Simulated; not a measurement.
System: MoSeS, space group P3m1 (No. 156).

Input of the run:
```
crystal:
  lattice:
    - [3.2498074647, 0.0, 0.0]
    - [-1.6249037323, 2.8144158218, 0.0]
    - [0.0, 0.0, 22.1820353282]
  atoms:
    - { symbol: Mo, position: [0.6666666667, 0.3333333333, 0.4502804] }
    - { symbol: Mo, position: [0.3333333333, 0.6666666667, 0.15159088] }
    - { symbol: Se, position: [0.3333333333, 0.6666666667, 0.3745676] }
    - { symbol: Se, position: [0.3333333333, 0.6666666667, 0.52593652] }
    - { symbol: S, position: [0.6666666667, 0.3333333333, 0.22068462] }
    - { symbol: S, position: [0.6666666667, 0.3333333333, 0.08254398] }
hamiltonian:
  xc: pbesol
  pseudopotentials: { kind: paw }
kpoints:
  mp_grid: { grid: [8, 8, 2] }
scf:
  occupations: { method: fixed }
output:
  eigenvalues: true
dielectric:
  method: response
```

Run as:
```bash
dft run input.yaml --threads 2 --pin off --max-ram 5632MiB --backend cpu --events-out ev --progress --plain --runs-dir out
```

Computed with an electronic-structure code: Born effective charges by linear response at the zone centre, in units of the proton charge, Cartesian axes of the given cell; plane-wave DFT, no spin polarisation. Level: PBEsol.

k mesh 8×8×2; occupations fixed; potentials built-in PAW; wave cutoff 420 eV; density cutoff 1680 eV; program settings xc grid level 2, xc grid task field_response.

What does the calculation give for the mean Born effective charge of each atom? The cases: Mo 1; Mo 2; Se 1; Se 2; S 1; S 2.

The largest in size is that of Mo 1, −1.33 e, and the charges add up to 0.00 e. Mo 1 is the most anisotropic: its diagonal components run from −1.89 to −0.22 e.

| atom | mean Born effective charge (e) | Born charge xx (e) | Born charge zz (e) |
| --- | --- | --- | --- |
| Mo 1 | −1.33 | −1.894 | −0.217 |
| Mo 2 | −0.72 | −0.980 | −0.192 |
| Se 1 | 0.67 | 0.948 | 0.105 |
| Se 2 | 0.66 | 0.944 | 0.104 |
| S 1 | 0.36 | 0.486 | 0.119 |
| S 2 | 0.36 | 0.495 | 0.082 |

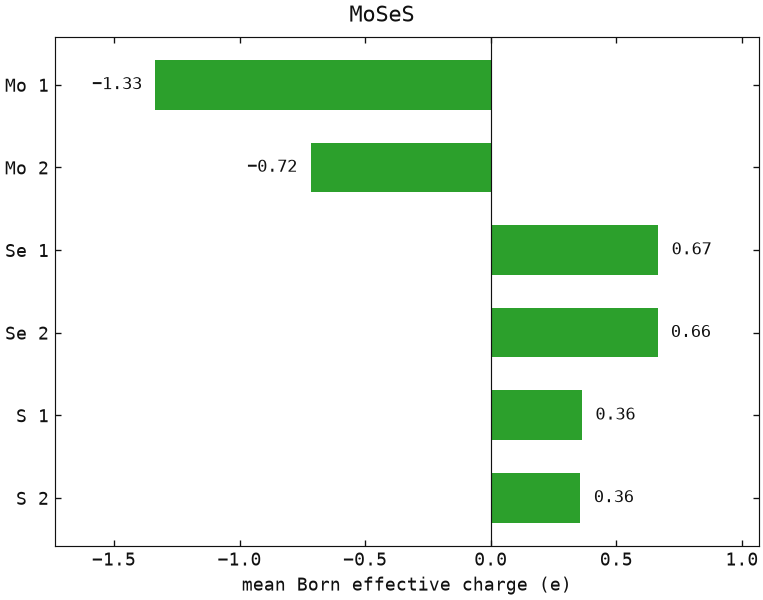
